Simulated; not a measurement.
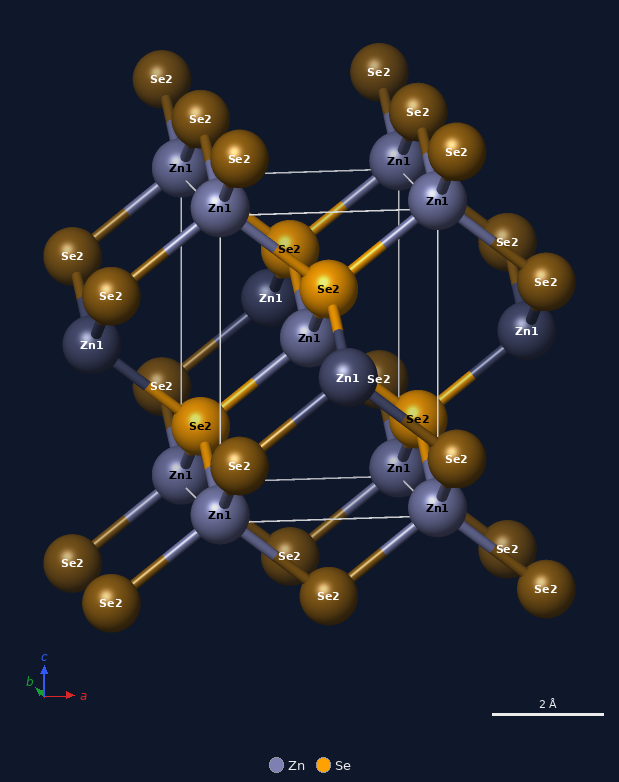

Figure 1. The structure (ball-and-stick view of the cell 2 times as large as that of the calculation, set on its symmetry axes, seen slightly off an axis; neighbours outside the cell are drawn fainter; atoms are numbered from 1 in the order of the input).

**ZnSe: a changed input and its effect**

System: ZnSe (Imm2, 2 atoms in the cell).
Method of run 1: DFT PBE, scalar-relativistic, plane waves, PAW, no spin polarisation.

The structure derives from an entry of the Crystallography Open Database. Text and figures count atoms from 1; the logs count them from 0 in places.

**The input, run 1**
```yaml
crystal:
  lattice:
    - [0.0, 2.8338, 2.8338]
    - [2.8338, 0.0, 2.8338]
    - [2.8338, 2.8338, 0.0]
  atoms:
    - { symbol: Zn, position: [-0.0264662291, 0.0264662291, 0.0264662291] }
    - { symbol: Se, position: [0.75, 0.75, 0.75] }
basis:
  ecutwfc: 420
kpoints:
  mp_grid: { grid: [8, 8, 8] }
hamiltonian:
  xc: pbe
scf:
  occupations: { method: gaussian, width: 0.02 }
output:
  forces: true
  stress: true
  eigenvalues: true
```

Launched with:
```bash
dft run input.yaml --threads 1 --pin off --max-ram 1331MiB --backend cpu --events-out ev --progress --plain --runs-dir out
```

Hardware: 1 thread of an x86-64 CPU, shared host.

**Output, shortened to warnings, some set-up lines, iterations and results (run 1)**
```
Basis set: ecut = 420 eV, 893 PW (Γ), exchange–correlation on 54×54×54 points (8 copies of the dense FFT grid, shifted against one another)
Symmetry: 4 space group operations
k-points: 95 of 512 (time reversal used)
Initial density: superposition of atomic densities (neutral atoms: chi_scale 0, normalization atom), corrected by the library's trained network
[...]
SCF iter   1: F=—  HF=-8789.463679 eV  |F-HF|=—  |Δ(HF+E_count)|=         —  Δρ=8.07e-4  dr2=4.19e-4  ethr=1.77e-3  ⟨swp⟩=6.0  Hψ=8976  notcnv=0
SCF iter   2: F=—  HF=-8789.463551 eV  |F-HF|=—  |Δ(HF+E_count)|=   1.28e-4  Δρ=3.64e-4  dr2=3.25e-5  ethr=1.49e-6  ⟨swp⟩=2.0  Hψ=4153  notcnv=0
SCF iter   3: F=—  HF=-8789.463573 eV  |F-HF|=—  |Δ(HF+E_count)|=   2.20e-5  Δρ=1.73e-4  dr2=7.02e-6  ethr=1.16e-7  ⟨swp⟩=2.0  Hψ=2605  notcnv=0
SCF iter   4: F=—  HF=-8789.463574 eV  |F-HF|=—  |Δ(HF+E_count)|=   1.27e-6  Δρ=8.04e-5  dr2=1.15e-6  ethr=2.51e-8  ⟨swp⟩=2.0  Hψ=2470  notcnv=0
SCF iter   5: F=—  HF=-8789.463577 eV  |F-HF|=—  |Δ(HF+E_count)|=   3.38e-6  Δρ=1.69e-5  dr2=1.61e-7  ethr=4.12e-9  ⟨swp⟩=2.0  Hψ=3034  notcnv=0
SCF iter   6: F=-8789.463578 eV  HF=-8789.463577 eV  |F-HF|=8.92e-9  |Δ(HF+E_count)|=   5.75e-8  Δρ=4.16e-6  dr2=5.43e-9  ethr=3.57e-10  ⟨swp⟩=5.8  Hψ=8007  notcnv=0
SCF 1 converged in 6 iterations: F = -8789.463578 eV  dr2 = 5.43e-9
SCF converged after 6 iterations
Free energy (F): -8789.463578 eV
Harris-Foulkes:  -8789.463577 eV  (|F-HF|=8.92e-9)
Internal energy: -8789.463578 eV  (E = F + TS)
E sigma→0 (E₀):  -8789.463578 eV
Fermi energy:    7.492572 eV
--- Per-component energies (eV) ---
  E_band       = -381.811705
  E_kinetic    = 250.283395
  E_local      = -4396.112019  (includes V_loc(G=0)·N_el)
  E_nonlocal   = 18.258152
  E_hartree    = 2036.997883
  E_xc         = -241.592891
  E_vxc        = -150.404693  (∫ρ·V_xc dr)
  E_paw        = -3739.193126  (= ΣΔE_a)
  E_vpaw       = -177.831120  (= ΣTr[D̂ρ^β])
  E_aug_tail   = -0.000952  (compensation charges beyond the density's cutoff)
  E_ewald      = -2718.104019
  E_smearing   = -0.000000  (= −TS)
  E_closure    = 0.000000  (closes the sum)
  Σ components = -8789.463578   (vs F -8789.463578, Δ=0.00e0)
--- Forces (eV/Å), atoms counted from 1 ---
  atom   1  Zn    -0.83066506     0.00000000     0.00000000
  atom   2  Se     0.83067417    -0.00000000     0.00000000
  max |Σ_I F_I| component: 9.10e-6 eV/Å
--- Stress (GPa, compression-positive) ---
        2.305590       0.000000      -0.000000
        0.000000       2.912007      -3.048696
       -0.000000      -3.048696       2.912007
  P = ⅓ Tr σ = 2.7099 GPa (27.099 kbar)
```

For run 2 the input was changed thus:
```diff
+  xc_grid: 2
+  dispersion: d4
```

Predict how the results change.

The total energies belong to different models, so their difference says nothing on which is more stable or more accurate. The pressure goes from 2.71 to 0.32 GPa. The number of SCF iterations is the same.

**Output, shortened to warnings, some set-up lines, iterations and results (run 2)**
```
Basis set: ecut = 420 eV, 893 PW (Γ), exchange–correlation on 54×54×54 points (8 copies of the dense FFT grid, shifted against one another)
Symmetry: 4 space group operations
k-points: 95 of 512 (time reversal used)
Initial density: superposition of atomic densities (neutral atoms: chi_scale 0, normalization atom), corrected by the library's trained network
[...]
SCF iter   1: F=—  HF=-8790.097937 eV  |F-HF|=—  |Δ(HF+E_count)|=         —  Δρ=8.07e-4  dr2=4.19e-4  ethr=1.77e-3  ⟨swp⟩=6.0  Hψ=8976  notcnv=0
SCF iter   2: F=—  HF=-8790.097809 eV  |F-HF|=—  |Δ(HF+E_count)|=   1.28e-4  Δρ=3.64e-4  dr2=3.25e-5  ethr=1.49e-6  ⟨swp⟩=2.0  Hψ=4153  notcnv=0
SCF iter   3: F=—  HF=-8790.097831 eV  |F-HF|=—  |Δ(HF+E_count)|=   2.20e-5  Δρ=1.73e-4  dr2=7.02e-6  ethr=1.16e-7  ⟨swp⟩=2.0  Hψ=2605  notcnv=0
SCF iter   4: F=—  HF=-8790.097832 eV  |F-HF|=—  |Δ(HF+E_count)|=   1.27e-6  Δρ=8.04e-5  dr2=1.15e-6  ethr=2.51e-8  ⟨swp⟩=2.0  Hψ=2470  notcnv=0
SCF iter   5: F=—  HF=-8790.097835 eV  |F-HF|=—  |Δ(HF+E_count)|=   3.38e-6  Δρ=1.69e-5  dr2=1.61e-7  ethr=4.12e-9  ⟨swp⟩=2.0  Hψ=3034  notcnv=0
SCF iter   6: F=-8790.097836 eV  HF=-8790.097836 eV  |F-HF|=8.92e-9  |Δ(HF+E_count)|=   5.75e-8  Δρ=4.16e-6  dr2=5.43e-9  ethr=3.57e-10  ⟨swp⟩=5.8  Hψ=8007  notcnv=0
SCF 1 converged in 6 iterations: F = -8790.097836 eV  dr2 = 5.43e-9
SCF converged after 6 iterations
Free energy (F): -8790.097836 eV
Harris-Foulkes:  -8790.097836 eV  (|F-HF|=8.92e-9)
Internal energy: -8790.097836 eV  (E = F + TS)
E sigma→0 (E₀):  -8790.097836 eV
Fermi energy:    7.492572 eV
--- Per-component energies (eV) ---
  E_band       = -381.811705
  E_kinetic    = 250.283395
  E_local      = -4396.112019  (includes V_loc(G=0)·N_el)
  E_nonlocal   = 18.258152
  E_hartree    = 2036.997883
  E_xc         = -241.592891
  E_vxc        = -150.404693  (∫ρ·V_xc dr)
  E_paw        = -3739.193126  (= ΣΔE_a)
  E_vpaw       = -177.831120  (= ΣTr[D̂ρ^β])
  E_aug_tail   = -0.000952  (compensation charges beyond the density's cutoff)
  E_ewald      = -2718.104019
  E_disp       = -0.634258  (pairwise vdW)
  E_smearing   = -0.000000  (= −TS)
  E_closure    = 0.000000  (closes the sum)
  Σ components = -8790.097836   (vs F -8790.097836, Δ=0.00e0)
--- Forces (eV/Å), atoms counted from 1 ---
  atom   1  Zn    -0.82745496     0.00000000     0.00000000
  atom   2  Se     0.82746407    -0.00000000     0.00000000
  max |Σ_I F_I| component: 9.10e-6 eV/Å
--- Stress (GPa, compression-positive) ---
       -0.082338       0.000000      -0.000000
        0.000000       0.520528      -3.058749
       -0.000000      -3.058749       0.520528
  P = ⅓ Tr σ = 0.3196 GPa (3.196 kbar)
```

**The two runs side by side**

| quantity | run 1 | run 2 |
| --- | --- | --- |
| outcome | converged | converged |
| free energy per atom (eV) | −4394.7318 | −4395.0489 |
| gap on the mesh (eV) | 1.17 | 1.17 |
| pressure (GPa) | 2.71 | 0.32 |
| largest force (eV/Å) | 0.831 | 0.827 |
| SCF iterations | 6 | 6 |
| irreducible k-points | 95 | 95 |
| plane waves at Γ | 893 | 893 |
| wall time (shared host) | 4.7 s | 4.7 s |
